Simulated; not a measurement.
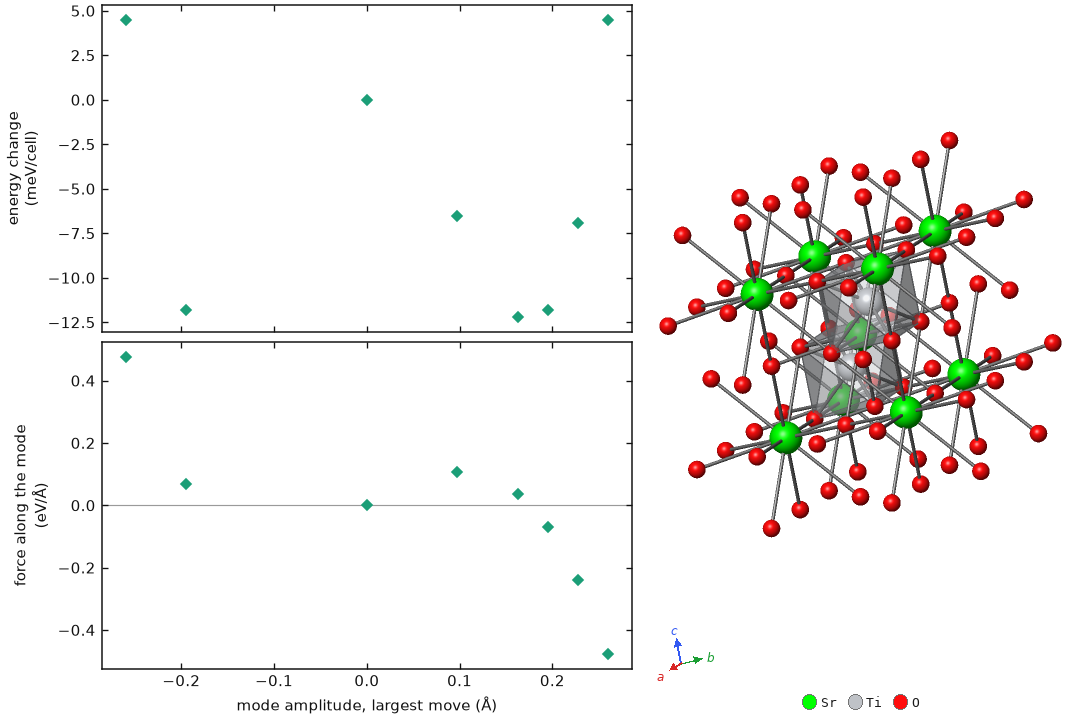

The picture above shows the energy change and force along the mode against mode amplitude for SrTiO₃, space group Pm-3m (No. 221). The cell is drawn beside the plot.

The given structure:
```xyz
10
Lattice="-3.8911 0.0000 -3.8911 0.0000 -3.8911 -3.8911 -3.8911 -3.8911 0.0000" Properties=species:S:1:pos:R:3 pbc="T T T"
Sr    0.0000    0.0000    0.0000
Sr   -3.8911   -3.8911   -3.8911
Ti   -1.9456   -1.9456   -1.9456
Ti   -5.8367   -5.8367   -5.8367
O    -3.8911   -1.9456   -1.9456
O     0.0000   -1.9456   -1.9456
O    -1.9456    0.0000   -1.9456
O    -1.9456   -3.8911   -1.9456
O    -1.9456   -1.9456   -3.8911
O    -5.8367   -5.8367   -7.7822
```

Displacement pattern for amplitude 1 (x, y, z for each atom, in the order of the cell):
| atom | x | y | z |
| --- | --- | --- | --- |
| Sr1 | 0.00 | 0.00 | 0.00 |
| Sr2 | 0.00 | 0.00 | 0.00 |
| Ti3 | 0.00 | 0.00 | 0.00 |
| Ti4 | 0.00 | 0.00 | 0.00 |
| O5 | 0.00 | 0.00 | 0.71 |
| O6 | 0.00 | 0.00 | −0.71 |
| O7 | 0.00 | 0.00 | −0.71 |
| O8 | 0.00 | 0.00 | 0.71 |
| O9 | −0.71 | −0.71 | 0.00 |
| O10 | 0.71 | 0.71 | 0.00 |

Method: a normal mode of the cell frozen into a crystal at growing amplitude, by plane-wave density functional theory with PAW datasets, free energies less that of the undisturbed cell; scalar-relativistic. Level: PBEsol, no spin polarisation.

wave cutoff 420 eV; k mesh 6×6×6; occupations Gaussian; smearing width 0.05 eV; k shift (0, 0, 0) (mesh steps); start relaxed.

The points at mode amplitude −0.195, −0.065, 0.13 and 0.26 follow from computed ones by symmetry.

The points at mode amplitude −0.1300 Å, −0.0650 Å, 0.0325 Å, 0.0650 Å and 0.1300 Å are left out of the plot. What values does the calculation give there?

| mode amplitude, largest move (Å) | energy change (meV/cell) | force along the mode (eV/Å) |
| --- | --- | --- |
| −0.1300 | −9.9 | −0.0942 |
| −0.0650 | −3.2 | −0.0905 |
| 0.0325 | −0.8 | 0.0509 |
| 0.0650 | −3.2 | 0.0905 |
| 0.1300 | −9.9 | 0.0942 |

Run times: 9 of the runs behind this (PBEsol single point; inputs of 10 atoms) took 4.7 to 12 s of wall time each (median 8.6 s), on 2 threads of Arm Neoverse V1. Launch command: `dft run input.yaml --threads 2 --pin off --max-ram 5120MiB --backend cpu --events-out ev --progress --plain --runs-dir out`. The hosts were shared, and the program was a development build.
